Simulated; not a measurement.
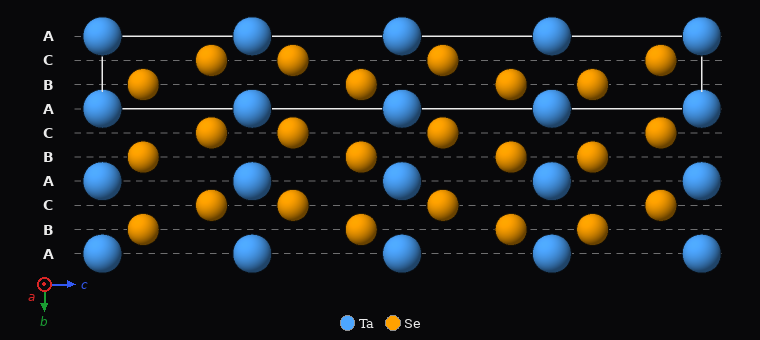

Projection along an edge of the hexagonal mesh, stacking direction c to the right. The dashed lines mark the three columns A (0, 0), B (1/3, 2/3) and C (2/3, 1/3). The sequence starts with the first layer at or above the cell's origin.

TaSe2 (space group P6_3/mmc, No. 194): the end point of a relaxation with DFT LDA, scalar-relativistic, plane waves, PAW.

**Read off the stacking sequence over one period.**

Ta(A) – Se(B) – Se(C) – Ta(A) – Se(C) – Se(B) – Ta(A) – Se(C) – Se(B) – Ta(A) – Se(B) – Se(C) (twelve layers in 24.33 Å).

**How are the Se layers alone stacked?**

Se layers alone: BCCBCBBC, a sequence in which some neighbouring layers lie directly above each other.

**Which positions between or in the Se layers do the other atoms fill?**

Ta: two trigonal-prismatic sites and two octahedral sites (per hexagonal cell). Four of the eight gaps between Se layers are empty, 2.77 Å wide.

Run time: the LDA cell relaxation behind this (12 atoms in its input) took 3.2 min of wall time on 2 threads of Arm Neoverse V2. The host was shared, and the program was a development build.
